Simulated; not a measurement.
CsCdCl3: several calculations on one system

## 1. Relaxation

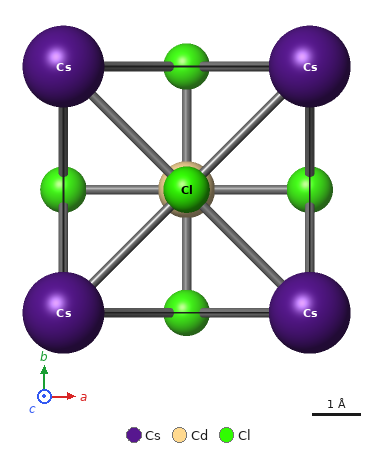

Starting structure of solid CsCdCl3 (set up in Pm-3m). The picture is a ball-and-stick view of the cell of the calculation, seen along the c axis.

Case: relaxed at -2 GPa.

Method: DFT LDA, scalar-relativistic, plane waves, PAW.

The input:
```yaml
crystal:
  lattice:
    - [5.1454644286, 0.0, 0.0]
    - [0.0, 5.1454644286, 0.0]
    - [0.0, 0.0, 5.1454644286]
  atoms:
    - { symbol: Cs, position: [0.0, 0.0, 0.0] }
    - { symbol: Cd, position: [0.5, 0.5, 0.5] }
    - { symbol: Cl, position: [0.0, 0.5, 0.5] }
    - { symbol: Cl, position: [0.5, 0.0, 0.5] }
    - { symbol: Cl, position: [0.5, 0.5, 0.0] }
basis:
  ecutwfc: 420
kpoints:
  mp_grid: { grid: [6, 6, 6] }
hamiltonian:
  xc: lda
scf:
  occupations: { method: gaussian, width: 0.02 }
output:
  forces: true
  stress: true
  eigenvalues: true
relax:
  adjacent_minimum: "off"
  f_tol: 0.008
  max_steps: 50
  cell: { stress_tol: 0.08, p_target: -2.0 }
```

Run as
```bash
dft run input.yaml --threads 1 --pin off --max-ram 2560MiB --backend cpu --events-out ev --progress --plain --runs-dir out
```

Q: Predict the outcome.

A: The energy rises by 8.2 meV per atom in 2 accepted moves (3 points after the start). With the target pressure of -2 GPa, the enthalpy E + pV changes by −3.6 meV per atom. All forces vanish by symmetry, so only the cell relaxes. Pressure: −0.77 GPa at the start and −1.98 GPa at the end. At 1 point the geometry stayed and the basis and grid were re-selected for the new cell (energy shift of less than 0.05 meV per atom at most each time). No atom moves by more than 0.005 Å relative to the cell. The volume changes by +3.5 %, with a = b = c 5.145 → 5.204 Å (+1.1 %). Some distances before and after: Cs1–Cl3 3.638 → 3.680 Å, Cd2–Cl3 2.573 → 2.602 Å. The space group stays Pm-3m (No. 221). The run took 11 s on 1 thread of Oxide Virtual Turin-like Processor (Zen 5), with other jobs on the host, peak memory 0.46 GiB.

After the run, drawn alike:

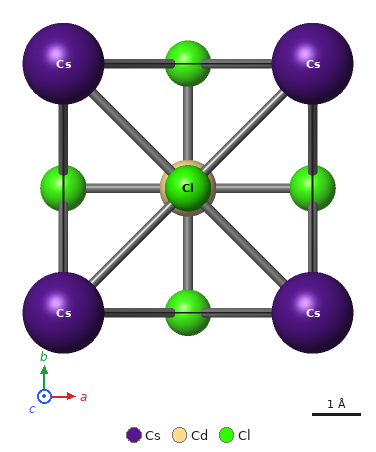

## 2. Relaxation

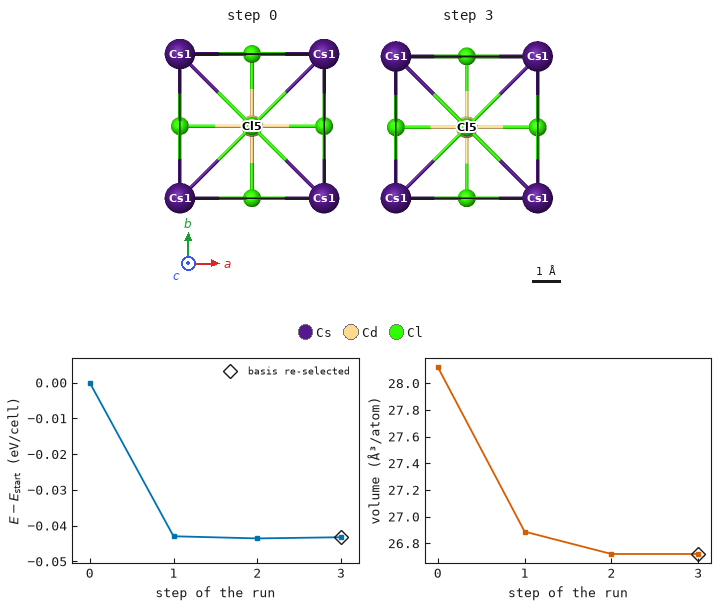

First and last geometry of a relaxation of solid CsCdCl$_{3}$ (set up in Pm-3m), with the history of the run. Style: ball-and-stick. Shown: the cell of the calculation, along the c axis.

These are results of DFT LDA, scalar-relativistic, plane waves, PAW, not measurements. Settings: plane-wave cutoff 420 eV; k-point mesh 6 × 6 × 6; occupations gaussian; smearing width 0.02 eV; no spin polarisation; cell and atoms relaxed; force threshold 0.005 eV/Å; at most 80 steps.

Q: Read the history and describe the run.

A: It converged. The atoms keep their places relative to the cell (all moves are under 0.005 Å). Cell: a = b = c 5.200 → 5.112 Å (−1.7 %). Volume −5.0 %. Near-neighbour distances that change, for instance: Cl–Cs 3.677 → 3.615 Å, Cd–Cl 2.600 → 2.556 Å. The space group stays Pm-3m (No. 221). The energy falls by 43.2 meV per cell of the calculation in 2 accepted moves (3 points after the start). All forces vanish by symmetry, so only the cell relaxes. The pressure goes from −1.90 to 0.03 GPa. At 1 point the geometry stayed and the basis and grid were re-selected for the new cell (energy shift of 0.3 meV per cell of the calculation at most each time).

```json
{"step": "0", "E − E(0), meV/atom": "0.00", "pressure, GPa": "-1.90", "volume, Å³/atom": "28.122", "note": ""}
{"step": "1", "E − E(0), meV/atom": "-8.59", "pressure, GPa": "-0.24", "volume, Å³/atom": "26.888", "note": ""}
{"step": "2", "E − E(0), meV/atom": "-8.71", "pressure, GPa": "0.03", "volume, Å³/atom": "26.721", "note": ""}
{"step": "3", "E − E(0), meV/atom": "-8.64", "pressure, GPa": "0.03", "volume, Å³/atom": "26.721", "note": "same geometry, new basis"}
```

## 3. A change

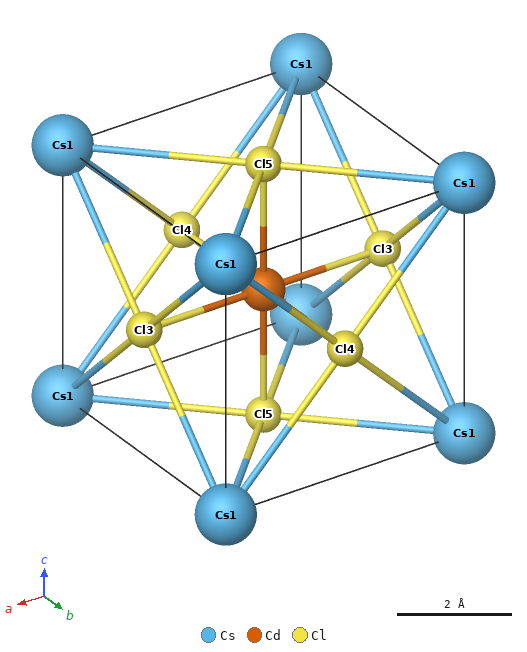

Reference structure: solid CsCdCl3 (set up in Pm-3m). Style: ball-and-stick. Shown: the cell of the calculation, from a free direction.

Level of theory: DFT LDA, scalar-relativistic, plane waves, PAW. (plane-wave cutoff 420 eV; k-point mesh 6 × 6 × 6; occupations gaussian; smearing width 0.02 eV; no spin polarisation)

Change: The crystal is put under a hydrostatic pressure of 40 GPa. Cell and atoms are relaxed at that pressure.

What does the calculation give for the changed structure?

It costs 726 meV per atom. The pressure goes from 0.0 to 40.0 GPa. Cell: a = b = c 5.112 → 4.512 Å (−11.7 %). Volume −31.2 %. The atoms keep their places relative to the cell (all moves are under 0.005 Å). Some distances before and after: Cl–Cs 3.615 → 3.191 Å, Cd–Cl 2.556 → 2.256 Å. The space group stays Pm-3m (No. 221).

The changed structure in the same view:

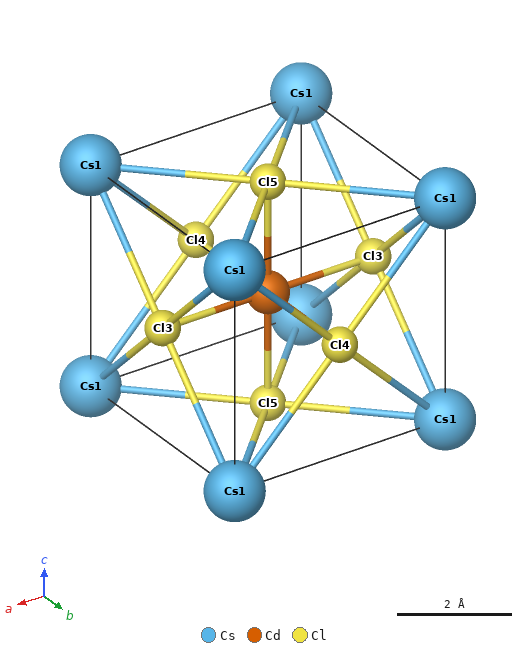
